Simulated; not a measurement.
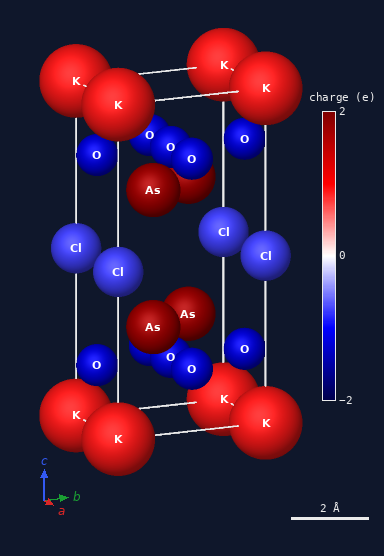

Shown here is a spheres-only view of the crystal, taken slightly off an axis. The wireframe shows the simulation cell. The atoms of this KAs$_{4}$ClO$_{6}$ cell are coloured by their Bader charge.

Electronic-structure method: DFT, PAW plane waves, PBE. Parameters: 420 eV cutoff, Brillouin-zone sampling on a 6×6×3 mesh, Fermi-Dirac smearing of 0.1 eV, no spin polarisation.

Which way does the charge move?

Answer. Most positive: As; most negative: O. Charges: about K +0.9 e; As +1.7 e; Cl -0.7 e; O -1.2 e.

The picture shows a structure as deposited in the Crystallography Open Database, scaled to 97.5 % of the listed volume; the geometry isn't optimised. It was run through an electronic-structure code as a DFT input.

At this level of theory the cell isn't at rest (compressed, at 9 GPa and force components up to 1.8 eV/Å), so its distances can differ from those at equilibrium, the more so the softer the solid.

Timing: the run behind this (12 atoms in its input) took 2.1 min (wall time) on one thread (processor not recorded). The program was a development build.
